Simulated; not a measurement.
Take the following structure.

```cif
data_structure
_symmetry_space_group_name_H-M 'P 1'
_symmetry_Int_Tables_number 1
_cell_length_a 6.8483
_cell_length_b 4.0640
_cell_length_c 6.7450
_cell_angle_alpha 90.000
_cell_angle_beta 107.629
_cell_angle_gamma 90.000
_cell_volume 178.91
loop_
_atom_site_label
_atom_site_type_symbol
_atom_site_fract_x
_atom_site_fract_y
_atom_site_fract_z
_atom_site_occupancy
Ga1 Ga 0.00253 0.00000 0.99443 1
Ga2 Ga 0.49931 0.00000 0.51996 1
P1 P 0.62349 0.00000 0.86849 1
As1 As 0.12466 0.00000 0.36712 1
Ga3 Ga 0.50253 0.50000 0.99443 1
Ga4 Ga 0.99931 0.50000 0.51996 1
P2 P 0.12349 0.50000 0.86849 1
As2 As 0.62466 0.50000 0.36712 1
```

Work out the structure from the coordinates.

Answer. The compound is Ga₂AsP. The space group is Cm (No. 8); the lattice is base-centred monoclinic. With Z = 2, the cell contains 4 Ga, 2 As, 2 P. The P atoms are each bonded to four Ga in a distorted tetrahedral arrangement at 2.24 to 2.47 Å. Each As atom has four Ga in a distorted tetrahedral arrangement at 2.40 to 2.54 Å around it. Ga takes two kinds of site: 2a with three P and one As in a tetrahedral arrangement (2.44 to 2.47 Å to P, 2.40 Å to As); 2a with three As and one P in a distorted tetrahedral arrangement (2.46 to 2.54 Å to As, 2.24 Å to P). The bonds build a three-dimensional framework.

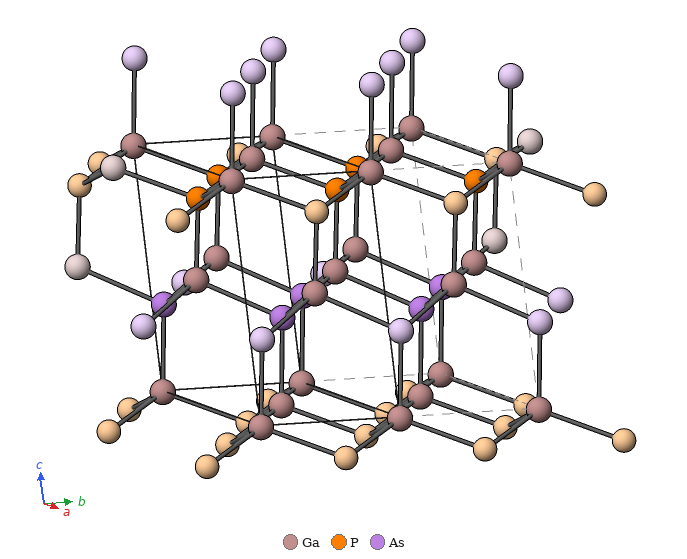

The image is a ball-and-stick drawing of a crystal, viewed slightly off an axis. A block of 1×2×1 cells is shown, with one conventional unit cell in solid outline. Bonded atoms from the next cells complete the picture, in fainter colours.

The structure was taken from a structure listed in the Materials Project. The cell was then strained or its atoms displaced on purpose. It was the input of a calculation with the program.

At this level of theory the cell isn't at rest (force components up to 1.7 eV/Å), so its distances can differ from those at equilibrium, the more so the softer the solid.

Run time: the PBE single point behind this (4 atoms in its input) took 23 s of wall time on one thread (processor not recorded). The command was `dft run input.yaml --threads 1 --pin off --max-ram 1331MiB --backend cpu --events-out ev --progress --plain --runs-dir out`. The program was a development build.
